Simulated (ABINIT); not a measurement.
# GdTe: phonons q calculation (part 1 of 3)

- system: GdTe (Fm-3m, 2 atoms in the cell)
- method: Kohn-Sham DFT of a periodic cell, PBEsol, JTH PAW PBE v2.0 (ABINIT 10.8.3)

The structure derives from a Materials Project entry. The run did not end well.

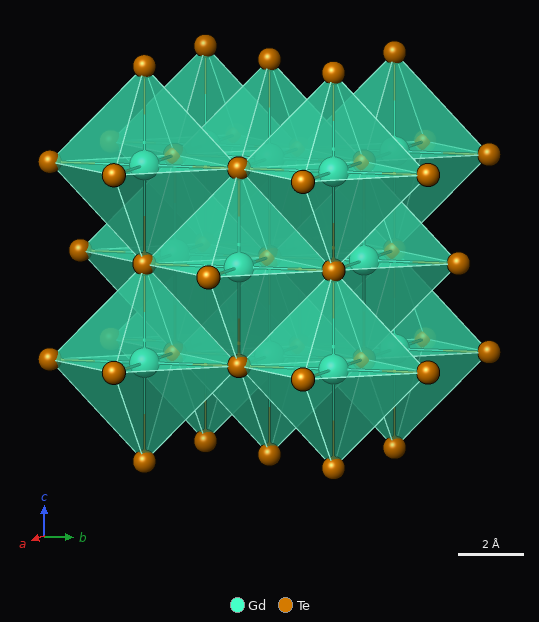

Figure 1. The structure as given in the input (polyhedral view of the cell 4 times as large as that of the calculation, set on its symmetry axes, seen slightly off an axis; polyhedra are completed across the faces of the cell).

The input
```
ndtset 2

pp_dirpath "./"
pseudos "Gd.GGA_PBE-JTH.xml, Te.GGA_PBE-JTH.xml"

acell 3*1.0
rprim
     0.0000000000     5.8121720600     5.8121720600
     5.8121720600     0.0000000000     5.8121720600
     5.8121720600     5.8121720600     0.0000000000
ntypat 2
znucl 64 52
natom 2
typat 1 2
chkprim 0
chksymtnons 0
tolsym 1.0e-6
xred
            0.0            0.0            0.0
            1/2            1/2            1/2

ecut 20.0
pawecutdg 40.0
pawxcdev 0
ecutsm 0.5

ngkpt 4 4 4
nshiftk 4
shiftk
     0.5000000000     0.5000000000     0.5000000000
     0.5000000000     0.0000000000     0.0000000000
     0.0000000000     0.5000000000     0.0000000000
     0.0000000000     0.0000000000     0.5000000000

ixc -116133

nband 25
occopt 3
tsmear 0.05 eV

nsppol 2
spinat
     0.0000000000     0.0000000000     7.0000000000
     0.0000000000     0.0000000000     0.0000000000

nstep 80

prteig 0
prtebands 0
prtwf 0
prtden 0
prtpot 0

kptopt1 1
tolvrs1 1.0e-11
prtwf1 1
tolwfr1 1.0e-14
nbdbuf1 4
nline1 6

rfphon2 1
rfatpol2 1 2
rfdir2 1 1 1
getwfk2 1
kptopt2 3
nqpt2 1
qpt2 1/2 1/4 3/4
tolvrs2 1.0e-8
```

Launch command:
```bash
abinit run.abi > log 2>&1
```

What the program printed
```
.Version 10.8.3 of ABINIT
 DATASET    1 : space group Fm -3 m (#225); Bravais cF (face-center cubic)
================================================================================
 Values of the parameters that define the memory need for DATASET  1.
     intxc =       0    ionmov =       0      iscf =      17    lmnmax =      32
     lnmax =       8     mgfft =      36  mpssoang =       4    mqgrid =    3001
     natom =       2  nloc_mem =       2    nspden =       2   nspinor =       1
    nsppol =       2      nsym =      48    n1xccc =       1    ntypat =       2
    occopt =       3   xclevel =       2
       mpw =        1696          nfft =       46656          nkpt =          10
 PAW method is used; the additional fine FFT grid is defined by:
   mgfftf=        48    nfftf =    110592
================================================================================
================================================================================

 DATASET    2 : space group Fm -3 m (#225); Bravais cF (face-center cubic)
================================================================================
 Values of the parameters that define the memory need for DATASET  2 (RF).
     intxc =       0      iscf =       7    lmnmax =      32     lnmax =       8
     mgfft =      36  mpssoang =       4    mqgrid =    3001     natom =       2
  nloc_mem =       2    nspden =       2   nspinor =       1    nsppol =       2
      nsym =      48    n1xccc =       1    ntypat =       2    occopt =       3
   xclevel =       2
      nfft =       46656          nkpt =         256
================================================================================
================================================================================

--------------------------------------------------------------------------------
------------- Echo of variables that govern the present computation ------------
--------------------------------------------------------------------------------
 -outvars: echo values of preprocessed input variables --------
            acell      1.0000000000E+00  1.0000000000E+00  1.0000000000E+00 Bohr
              amu      1.57250000E+02  1.27600000E+02
          chkprim           0
      chksymtnons           0
             ecut      2.00000000E+01 Hartree
           ecutsm      5.00000000E-01 Hartree
           getwfk1          0
           getwfk2          1
             iscf1         17
             iscf2          7
              ixc     -116133
           jdtset        1    2
                       outvar_i_n : Printing only first  50 k-points.
           kptopt1          1
           kptopt2          3
         kptrlatt        4   -4    4     -4    4    4     -4   -4    4
          kptrlen      4.64973765E+01
            natom           2
            nband1         25
            nband2         25
           nbdbuf1          4
           nbdbuf2          2
           ndtset           2
            ngfft          36      36      36
          ngfftdg1         48      48      48
          ngfftdg2         50      50      50
             nkpt1         10
             nkpt2        256
            nline1          6
            nline2          4
             nqpt1          0
             nqpt2          1
           nspden           2
           nsppol           2
            nstep          80
             nsym          48
           ntypat           2
                       prtocc : prtvol=0, do not print more k-points.
                       1.000000  1.000000  1.000000  1.000000  1.000000  1.000000
                       1.000000  1.000000  1.000000  1.000000  1.000000  1.000000
                       0.000000  0.000000  0.000000  0.000000  0.000000  0.000000
                       0.000000  0.000000  0.000000  0.000000  0.000000  0.000000
                       0.000000
                       1.000000  1.000000  1.000000  1.000000  1.000000  1.000000
                       1.000000  1.000000  1.000000  1.000000  1.000000  1.000000
                       0.000000  0.000000  0.000000  0.000000  0.000000  0.000000
                       0.000000  0.000000  0.000000  0.000000  0.000000  0.000000
                       0.000000
                       1.000000  1.000000  1.000000  1.000000  1.000000  1.000000
                       1.000000  1.000000  1.000000  1.000000  1.000000  1.000000
                       0.000000  0.000000  0.000000  0.000000  0.000000  0.000000
                       0.000000  0.000000  0.000000  0.000000  0.000000  0.000000
                       0.000000
                       1.000000  1.000000  1.000000  1.000000  1.000000  1.000000
                       1.000000  1.000000  1.000000  1.000000  1.000000  1.000000
                       0.000000  0.000000  0.000000  0.000000  0.000000  0.000000
                       0.000000  0.000000  0.000000  0.000000  0.000000  0.000000
                       0.000000
                       1.000000  1.000000  1.000000  1.000000  1.000000  1.000000
                       1.000000  1.000000  1.000000  1.000000  1.000000  1.000000
                       0.000000  0.000000  0.000000  0.000000  0.000000  0.000000
                       0.000000  0.000000  0.000000  0.000000  0.000000  0.000000
                       0.000000
                       1.000000  1.000000  1.000000  1.000000  1.000000  1.000000
                       1.000000  1.000000  1.000000  1.000000  1.000000  1.000000
                       0.000000  0.000000  0.000000  0.000000  0.000000  0.000000
                       0.000000  0.000000  0.000000  0.000000  0.000000  0.000000
                       0.000000
                       1.000000  1.000000  1.000000  1.000000  1.000000  1.000000
                       1.000000  1.000000  1.000000  1.000000  1.000000  1.000000
                       0.000000  0.000000  0.000000  0.000000  0.000000  0.000000
                       0.000000  0.000000  0.000000  0.000000  0.000000  0.000000
                       0.000000
                       1.000000  1.000000  1.000000  1.000000  1.000000  1.000000
                       1.000000  1.000000  1.000000  1.000000  1.000000  1.000000
                       0.000000  0.000000  0.000000  0.000000  0.000000  0.000000
                       0.000000  0.000000  0.000000  0.000000  0.000000  0.000000
                       0.000000
                       1.000000  1.000000  1.000000  1.000000  1.000000  1.000000
                       1.000000  1.000000  1.000000  1.000000  1.000000  1.000000
                       0.000000  0.000000  0.000000  0.000000  0.000000  0.000000
                       0.000000  0.000000  0.000000  0.000000  0.000000  0.000000
                       0.000000
                       1.000000  1.000000  1.000000  1.000000  1.000000  1.000000
                       1.000000  1.000000  1.000000  1.000000  1.000000  1.000000
                       0.000000  0.000000  0.000000  0.000000  0.000000  0.000000
                       0.000000  0.000000  0.000000  0.000000  0.000000  0.000000
                       0.000000
                       1.000000  1.000000  1.000000  1.000000  1.000000  1.000000
                       1.000000  1.000000  1.000000  1.000000  1.000000  1.000000
                       0.000000  0.000000  0.000000  0.000000  0.000000  0.000000
                       0.000000  0.000000  0.000000  0.000000  0.000000  0.000000
                       0.000000
                       1.000000  1.000000  1.000000  1.000000  1.000000  1.000000
                       1.000000  1.000000  1.000000  1.000000  1.000000  1.000000
                       0.000000  0.000000  0.000000  0.000000  0.000000  0.000000
                       0.000000  0.000000  0.000000  0.000000  0.000000  0.000000
                       0.000000
                       1.000000  1.000000  1.000000  1.000000  1.000000  1.000000
                       1.000000  1.000000  1.000000  1.000000  1.000000  1.000000
                       0.000000  0.000000  0.000000  0.000000  0.000000  0.000000
                       0.000000  0.000000  0.000000  0.000000  0.000000  0.000000
                       0.000000
                       1.000000  1.000000  1.000000  1.000000  1.000000  1.000000
                       1.000000  1.000000  1.000000  1.000000  1.000000  1.000000
                       0.000000  0.000000  0.000000  0.000000  0.000000  0.000000
                       0.000000  0.000000  0.000000  0.000000  0.000000  0.000000
                       0.000000
                       1.000000  1.000000  1.000000  1.000000  1.000000  1.000000
                       1.000000  1.000000  1.000000  1.000000  1.000000  1.000000
                       0.000000  0.000000  0.000000  0.000000  0.000000  0.000000
                       0.000000  0.000000  0.000000  0.000000  0.000000  0.000000
                       0.000000
                       1.000000  1.000000  1.000000  1.000000  1.000000  1.000000
                       1.000000  1.000000  1.000000  1.000000  1.000000  1.000000
                       0.000000  0.000000  0.000000  0.000000  0.000000  0.000000
                       0.000000  0.000000  0.000000  0.000000  0.000000  0.000000
                       0.000000
                       1.000000  1.000000  1.000000  1.000000  1.000000  1.000000
                       1.000000  1.000000  1.000000  1.000000  1.000000  1.000000
                       0.000000  0.000000  0.000000  0.000000  0.000000  0.000000
                       0.000000  0.000000  0.000000  0.000000  0.000000  0.000000
                       0.000000
                       1.000000  1.000000  1.000000  1.000000  1.000000  1.000000
                       1.000000  1.000000  1.000000  1.000000  1.000000  1.000000
                       0.000000  0.000000  0.000000  0.000000  0.000000  0.000000
                       0.000000  0.000000  0.000000  0.000000  0.000000  0.000000
                       0.000000
                       1.000000  1.000000  1.000000  1.000000  1.000000  1.000000
                       1.000000  1.000000  1.000000  1.000000  1.000000  1.000000
                       0.000000  0.000000  0.000000  0.000000  0.000000  0.000000
                       0.000000  0.000000  0.000000  0.000000  0.000000  0.000000
                       0.000000
                       1.000000  1.000000  1.000000  1.000000  1.000000  1.000000
                       1.000000  1.000000  1.000000  1.000000  1.000000  1.000000
                       0.000000  0.000000  0.000000  0.000000  0.000000  0.000000
                       0.000000  0.000000  0.000000  0.000000  0.000000  0.000000
                       0.000000
                       1.000000  1.000000  1.000000  1.000000  1.000000  1.000000
                       1.000000  1.000000  1.000000  1.000000  1.000000  1.000000
                       0.000000  0.000000  0.000000  0.000000  0.000000  0.000000
                       0.000000  0.000000  0.000000  0.000000  0.000000  0.000000
                       0.000000
                       1.000000  1.000000  1.000000  1.000000  1.000000  1.000000
                       1.000000  1.000000  1.000000  1.000000  1.000000  1.000000
                       0.000000  0.000000  0.000000  0.000000  0.000000  0.000000
                       0.000000  0.000000  0.000000  0.000000  0.000000  0.000000
                       0.000000
                       1.000000  1.000000  1.000000  1.000000  1.000000  1.000000
                       1.000000  1.000000  1.000000  1.000000  1.000000  1.000000
                       0.000000  0.000000  0.000000  0.000000  0.000000  0.000000
                       0.000000  0.000000  0.000000  0.000000  0.000000  0.000000
                       0.000000
                       1.000000  1.000000  1.000000  1.000000  1.000000  1.000000
                       1.000000  1.000000  1.000000  1.000000  1.000000  1.000000
                       0.000000  0.000000  0.000000  0.000000  0.000000  0.000000
                       0.000000  0.000000  0.000000  0.000000  0.000000  0.000000
                       0.000000
                       1.000000  1.000000  1.000000  1.000000  1.000000  1.000000
                       1.000000  1.000000  1.000000  1.000000  1.000000  1.000000
                       0.000000  0.000000  0.000000  0.000000  0.000000  0.000000
                       0.000000  0.000000  0.000000  0.000000  0.000000  0.000000
                       0.000000
                       1.000000  1.000000  1.000000  1.000000  1.000000  1.000000
                       1.000000  1.000000  1.000000  1.000000  1.000000  1.000000
                       0.000000  0.000000  0.000000  0.000000  0.000000  0.000000
                       0.000000  0.000000  0.000000  0.000000  0.000000  0.000000
                       0.000000
                       1.000000  1.000000  1.000000  1.000000  1.000000  1.000000
                       1.000000  1.000000  1.000000  1.000000  1.000000  1.000000
                       0.000000  0.000000  0.000000  0.000000  0.000000  0.000000
                       0.000000  0.000000  0.000000  0.000000  0.000000  0.000000
                       0.000000
                       1.000000  1.000000  1.000000  1.000000  1.000000  1.000000
                       1.000000  1.000000  1.000000  1.000000  1.000000  1.000000
                       0.000000  0.000000  0.000000  0.000000  0.000000  0.000000
                       0.000000  0.000000  0.000000  0.000000  0.000000  0.000000
                       0.000000
                       1.000000  1.000000  1.000000  1.000000  1.000000  1.000000
                       1.000000  1.000000  1.000000  1.000000  1.000000  1.000000
                       0.000000  0.000000  0.000000  0.000000  0.000000  0.000000
                       0.000000  0.000000  0.000000  0.000000  0.000000  0.000000
                       0.000000
                       1.000000  1.000000  1.000000  1.000000  1.000000  1.000000
                       1.000000  1.000000  1.000000  1.000000  1.000000  1.000000
                       0.000000  0.000000  0.000000  0.000000  0.000000  0.000000
                       0.000000  0.000000  0.000000  0.000000  0.000000  0.000000
                       0.000000
                       1.000000  1.000000  1.000000  1.000000  1.000000  1.000000
                       1.000000  1.000000  1.000000  1.000000  1.000000  1.000000
                       0.000000  0.000000  0.000000  0.000000  0.000000  0.000000
                       0.000000  0.000000  0.000000  0.000000  0.000000  0.000000
                       0.000000
                       1.000000  1.000000  1.000000  1.000000  1.000000  1.000000
                       1.000000  1.000000  1.000000  1.000000  1.000000  1.000000
                       0.000000  0.000000  0.000000  0.000000  0.000000  0.000000
                       0.000000  0.000000  0.000000  0.000000  0.000000  0.000000
                       0.000000
                       1.000000  1.000000  1.000000  1.000000  1.000000  1.000000
                       1.000000  1.000000  1.000000  1.000000  1.000000  1.000000
                       0.000000  0.000000  0.000000  0.000000  0.000000  0.000000
                       0.000000  0.000000  0.000000  0.000000  0.000000  0.000000
                       0.000000
                       1.000000  1.000000  1.000000  1.000000  1.000000  1.000000
                       1.000000  1.000000  1.000000  1.000000  1.000000  1.000000
                       0.000000  0.000000  0.000000  0.000000  0.000000  0.000000
                       0.000000  0.000000  0.000000  0.000000  0.000000  0.000000
                       0.000000
                       1.000000  1.000000  1.000000  1.000000  1.000000  1.000000
                       1.000000  1.000000  1.000000  1.000000  1.000000  1.000000
                       0.000000  0.000000  0.000000  0.000000  0.000000  0.000000
                       0.000000  0.000000  0.000000  0.000000  0.000000  0.000000
                       0.000000
                       1.000000  1.000000  1.000000  1.000000  1.000000  1.000000
                       1.000000  1.000000  1.000000  1.000000  1.000000  1.000000
                       0.000000  0.000000  0.000000  0.000000  0.000000  0.000000
                       0.000000  0.000000  0.000000  0.000000  0.000000  0.000000
                       0.000000
                       1.000000  1.000000  1.000000  1.000000  1.000000  1.000000
                       1.000000  1.000000  1.000000  1.000000  1.000000  1.000000
                       0.000000  0.000000  0.000000  0.000000  0.000000  0.000000
                       0.000000  0.000000  0.000000  0.000000  0.000000  0.000000
                       0.000000
                       1.000000  1.000000  1.000000  1.000000  1.000000  1.000000
                       1.000000  1.000000  1.000000  1.000000  1.000000  1.000000
                       0.000000  0.000000  0.000000  0.000000  0.000000  0.000000
                       0.000000  0.000000  0.000000  0.000000  0.000000  0.000000
                       0.000000
                       1.000000  1.000000  1.000000  1.000000  1.000000  1.000000
                       1.000000  1.000000  1.000000  1.000000  1.000000  1.000000
                       0.000000  0.000000  0.000000  0.000000  0.000000  0.000000
                       0.000000  0.000000  0.000000  0.000000  0.000000  0.000000
                       0.000000
                       1.000000  1.000000  1.000000  1.000000  1.000000  1.000000
                       1.000000  1.000000  1.000000  1.000000  1.000000  1.000000
                       0.000000  0.000000  0.000000  0.000000  0.000000  0.000000
                       0.000000  0.000000  0.000000  0.000000  0.000000  0.000000
                       0.000000
                       1.000000  1.000000  1.000000  1.000000  1.000000  1.000000
                       1.000000  1.000000  1.000000  1.000000  1.000000  1.000000
                       0.000000  0.000000  0.000000  0.000000  0.000000  0.000000
                       0.000000  0.000000  0.000000  0.000000  0.000000  0.000000
                       0.000000
                       1.000000  1.000000  1.000000  1.000000  1.000000  1.000000
                       1.000000  1.000000  1.000000  1.000000  1.000000  1.000000
                       0.000000  0.000000  0.000000  0.000000  0.000000  0.000000
                       0.000000  0.000000  0.000000  0.000000  0.000000  0.000000
                       0.000000
                       1.000000  1.000000  1.000000  1.000000  1.000000  1.000000
                       1.000000  1.000000  1.000000  1.000000  1.000000  1.000000
```

Time and hardware: the ABINIT run behind this was stopped at its time limit after 27 min of wall time on one thread of Arm Neoverse V2. The host was shared with other jobs, which can slow a run.
